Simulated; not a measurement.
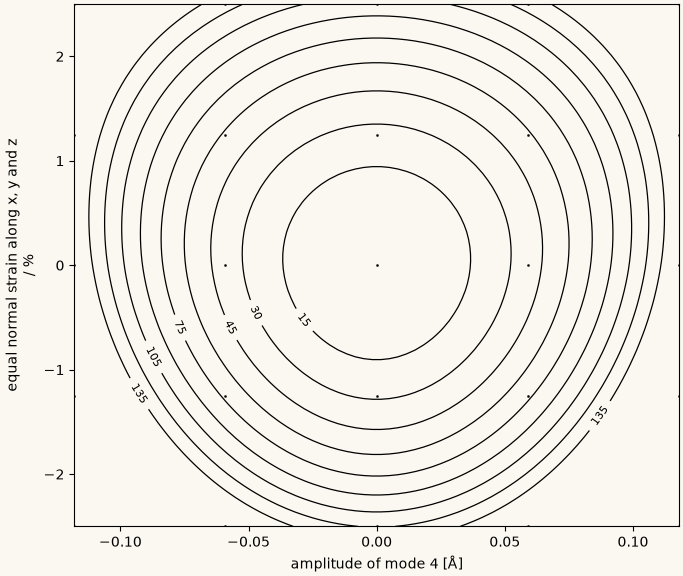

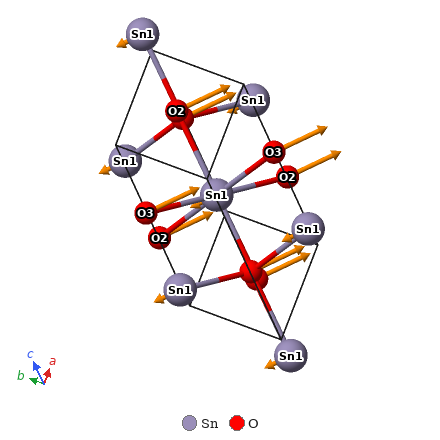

Energy landscape of SnO2 (R-3m, No. 166; 3 atoms in the cell). The energy is mapped over a normal mode and a strain (zone-centre modes of the 3-atom cell of this scan) (x along [1 0 0], y along [1 2 0], z along [0 0 1] of the conventional cell). First axis: amplitude of mode 4 (381 cm⁻¹), largest displacement in the unstrained cell. Second axis: equal normal strain along x, y and z. Nothing is relaxed (the pattern is fixed in fractional coordinates). The grid has 5 × 5 points; 15 points were computed and 10 follow by symmetry. Points are written as (first, second). All energies are given in meV per cell relative to the lowest grid point. Theory: DFT PBE, scalar-relativistic, plane waves, PAW. Settings: cutoff 520 eV, k-mesh 12×12×12, gaussian smearing 0.05 eV, no spin polarisation.

In the figure: contour lines labelled in meV (none above 135), dots at the grid points. Between grid points the surface is interpolated. The second picture is the structure at the lowest point

Where are the wells?

Answer. The lowest grid point is at (0.000 Å, 0.00 %). No other kind of well shows on this grid. The highest grid point, (−0.118 Å, −2.50 %), lies 325 meV above the lowest. The gap on the k-mesh is 2.0 eV at the lowest point and runs from 1.6 to 2.5 eV over the map.

Grid values (meV):

```tsv
second ↓, first →	−0.118	−0.059	0.000	0.059	0.118
2.50	211	126	99	126	211
1.25	158	58	26	58	158
0.00	155	38	0	38	155
−1.25	207	72	28	72	207
−2.50	325	170	119	170	325
```

The input of one point:

```yaml
crystal:
  lattice:
    - [1.616766072, 0.9334403269, 4.9182553763]
    - [-1.616766072, 0.9334403269, 4.9182553763]
    - [0.0, -1.8668806537, 4.9182553763]
  atoms:
    - { symbol: Sn, position: [0.5, 0.5, 0.5] }
    - { symbol: O, position: [0.2348826742, 0.2348826742, 0.2348826742] }
    - { symbol: O, position: [0.7651173258, 0.7651173258, 0.7651173258] }
basis:
  ecutwfc: 520.0
kpoints:
  mp_grid: { grid: [12, 12, 12] }
hamiltonian:
  xc: pbe
  pseudopotentials: { kind: paw, paw: { folder: soft_1 } }
scf:
  occupations: { method: gaussian, width: 0.05 }
output:
  forces: true
  stress: true
  eigenvalues: true
```

Each point was launched as `dft run input.yaml --threads 1 --pin off --max-ram 2048MiB --backend cpu --events-out ev --progress --plain --runs-dir out`. The whole map (15 points run) took 9.4 min on 1 thread of Arm Neoverse V1 (shared host).
